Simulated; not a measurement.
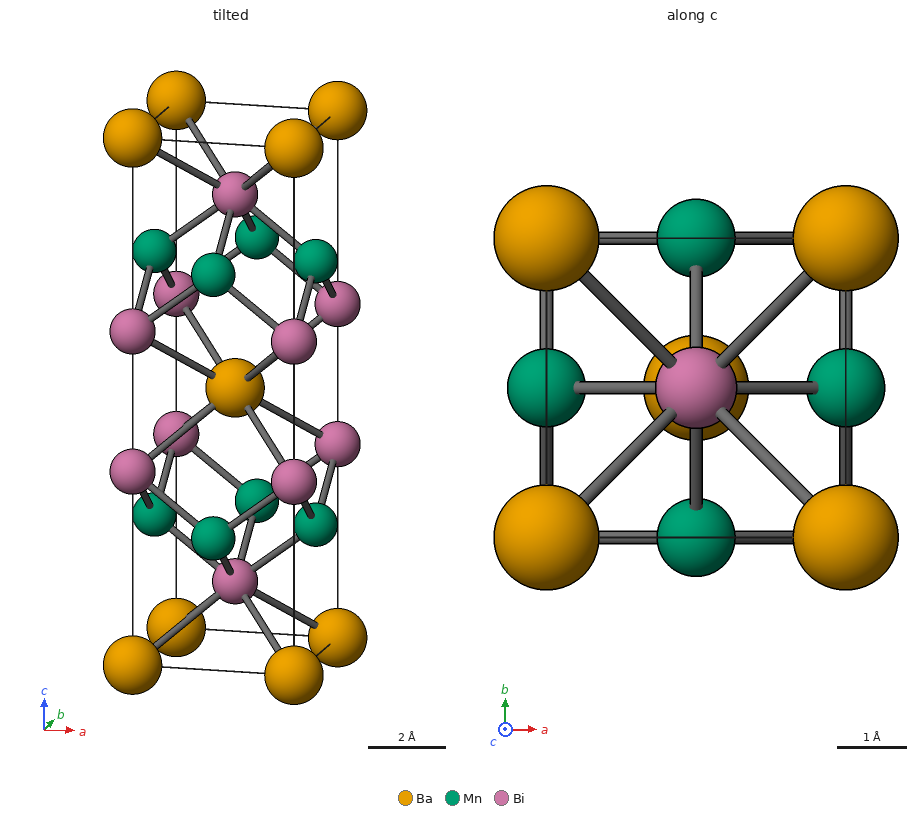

Ball-and-stick representation of a periodic structure, projected slightly off an axis and along the c axis. The frame is the conventional unit cell; atoms at its boundary are shown with their periodic copies. Cell: a = 4.38 Å, b = 4.38 Å, c = 14.21 Å, α = 90.00°, β = 90.00°, γ = 90.00°.

The structure was taken from a structure listed in the Materials Project. Earlier steps of the study may have refined or changed the cell and positions. It was run through an electronic-structure code as a DFT input.

Describe the crystal.

Its composition is BaMn₂Bi₂. It is body-centred tetragonal, space group I4/mmm (No. 139). Type of structure: ThCr₂Si₂ type. Cell content 2 Ba, 4 Mn, 4 Bi; Z = 2. Ba is linked to eight Bi in a distorted cubic arrangement at about 3.6 Å. Each Mn is bonded to four Bi in a tetrahedral arrangement at about 2.8 Å. The neighbours of Bi are four Mn and four Ba (about 2.8 Å to Mn, 3.6 Å to Ba). With all bonds counted the structure is a three-dimensional framework. Leaving out the bonds to Ba, what remains is MnBi layers parallel to (001).

Results below were computed with DFT PBEsol, scalar-relativistic, plane waves, PAW; the settings were cutoff 420 eV, k-points about 0.17 Å⁻¹ apart, Gaussian smearing of 0.1 eV, collinear spins.

Which atoms carry magnetic moments in this run, and how do they order?

The state reached is antiferromagnetic. Sizes: Mn 3.7 μB; net moment 0.0 μB in the run's cell of 5 atoms.

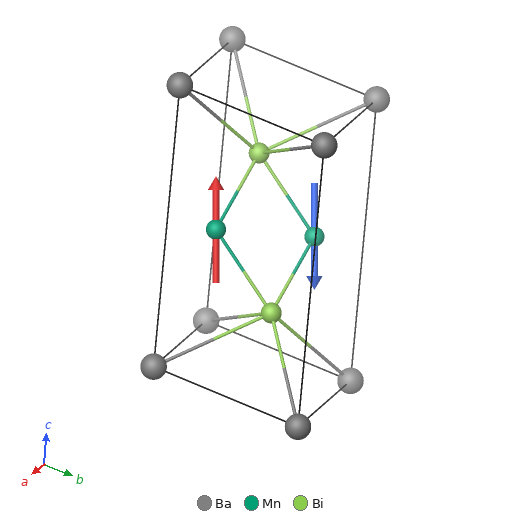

Site moments above 0.25 μB as arrows, small induced ones on non-metal atoms left out (red along the largest or up, blue against, purple across). The run's cell of 5 atoms is drawn in a reduced setting, so axes and origin can differ from the first picture.

What is the electronic character?

A semiconductor at this level, with a gap of 0.03 eV, indirect.

What charge does Bader's analysis assign to each element?

Ba +1.21 e; Mn +0.40 e; Bi -1.00 e.

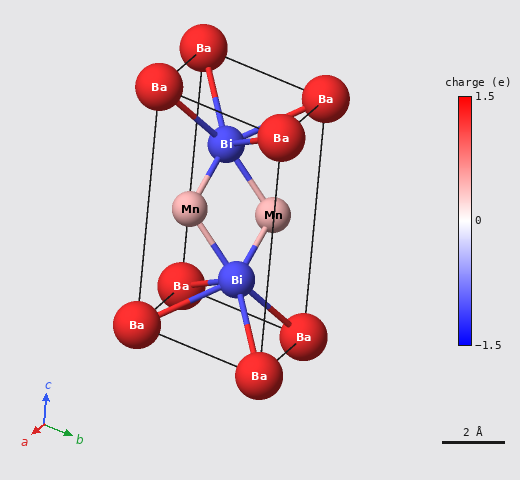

The atoms coloured by those charges. The run's cell of 5 atoms is drawn in a reduced setting, so axes and origin can differ from the first picture.

Are forces and stress small enough to call this relaxed?

Yes. All forces vanish to within 0.01 eV/Å. The pressure is 0.0 GPa, close to zero.

Timing: a run of the calculation behind this (5 atoms in its input, 3 SCF iterations) took 6 min of wall time on 2 threads of Intel Xeon Platinum 8259CL (Skylake/Cascade Lake), with a peak memory of 2.6 GiB. The command was `dft run input.yaml --threads 2 --pin off --max-ram 5120MiB --backend cpu --events-out ev --progress --plain --runs-dir out`. The host was shared with other jobs. The program was a development build.
